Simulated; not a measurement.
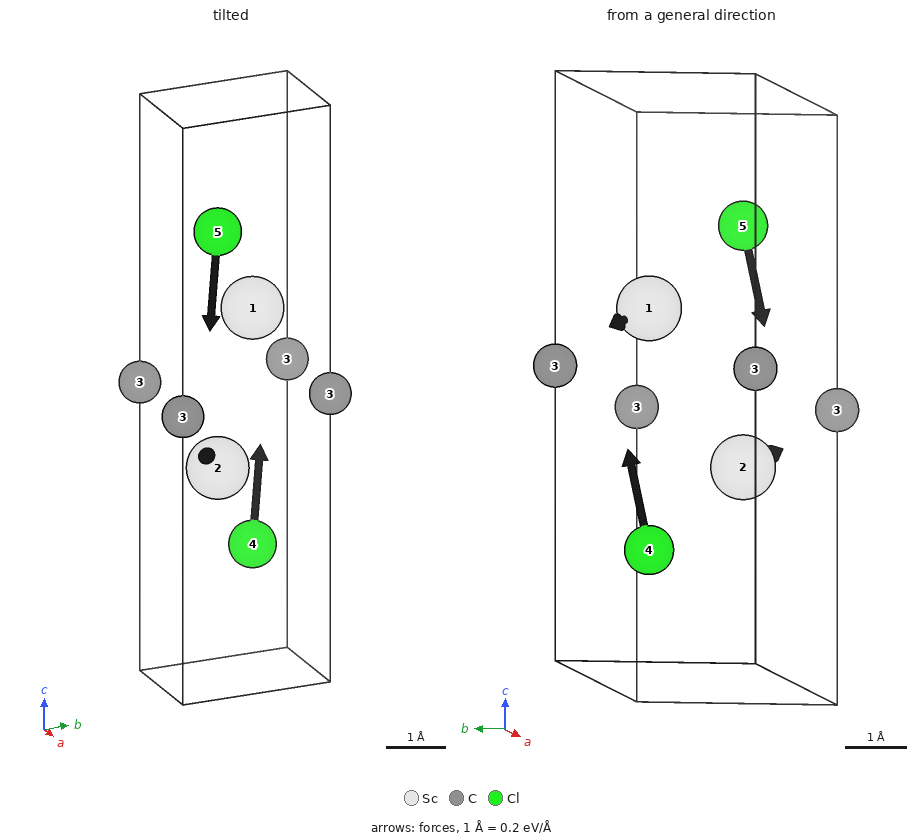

A spheres-only rendering, viewed slightly off an axis and from a general direction. Thin lines show the cell (the run's own, in a reduced setting), with boundary atoms drawn in all their periodic places. The arrows are the computed forces on the atoms.

System: Sc2CCl2. Method used: DFT LDA, scalar-relativistic, plane waves, PAW. It ran with plane waves to 420 eV, k-points about 0.24 Å⁻¹ apart, Gaussian smearing of 0.05 eV, no spin polarisation.

Has this structure been optimised to equilibrium?

Answer. No. The atoms still feel forces of up to about 0.27 eV/Å, far above a usual threshold of 0.01 to 0.03 eV/Å.

Where does the largest force act?

Answer. Cl4 and Cl5, about 0.27 eV/Å.

The cell started as a structure listed in the Materials Project. The cell was then strained or its atoms displaced on purpose. It was run through an electronic-structure code as a DFT input.

The LDA single point behind this (5 atoms in its input) took 14 s of wall time on one thread (processor not recorded). The program was a development build.
